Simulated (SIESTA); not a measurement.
System: NiO₂ (space group R-3m).

Computed with SIESTA 5.4.2: DFT in numerical atomic orbitals with pseudopotentials, collinear spins; energies at scaled volumes of the given cell, shape and fractions fixed, counted from the fit's minimum, third-order Birch-Murnaghan fit. All runs: collinear spin.

k mesh 8×8×8; occupations Fermi–Dirac; smearing width 0.05 eV; potentials PseudoDojo 0.4 standard, converted to PSML, two zetas on semicore shells.

What does the calculation give for the pressure against volume, with one curve for each functional? The cases: PBEsol; LDA.

The fitted equilibrium volumes, smallest first, are LDA 15.134, PBEsol 15.580 Å³/atom. The fitted bulk moduli, smallest first, are PBEsol 134.1, LDA 147.0 GPa. For PBEsol, the pressure falls from 6.77 GPa at volume 14.88 Å³/atom to −8.32 GPa at 16.78 Å³/atom, and changes sign near 15.59 Å³/atom. For LDA, the pressure falls from 2.57 GPa at volume 14.88 Å³/atom to −11.93 GPa at 16.78 Å³/atom, and changes sign near 15.14 Å³/atom.

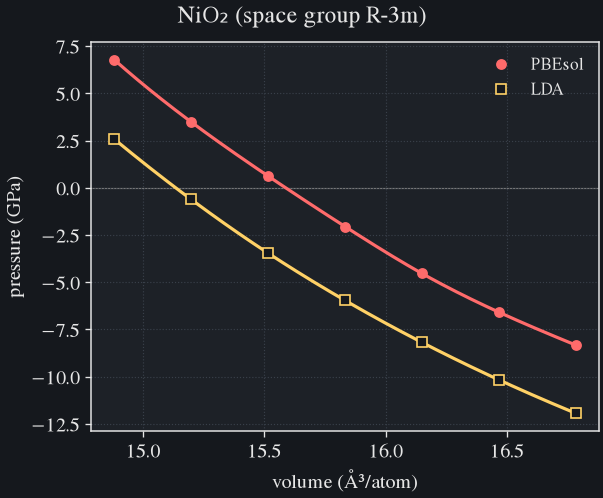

Keep in mind: mulliken charges of long orbitals; short basis over semicore shells; the atomic fractions, and in a volume scan the shape, are frozen while scaling, which makes layered, chain and framework solids too stiff.

Wall-clock times with 3 atoms in the input, where recorded: LDA single point (6 runs), 4.5 to 5.5 min each; PBEsol single point (6 runs), 4.9 to 5.7 min each; LDA equation of state, 35 min; PBEsol equation of state, 37 min. They ran on one thread of Arm Neoverse V1 or Intel Xeon Platinum 8375C (Ice Lake). Each time covers all that its run computed. The hosts were shared, so the times are rough.
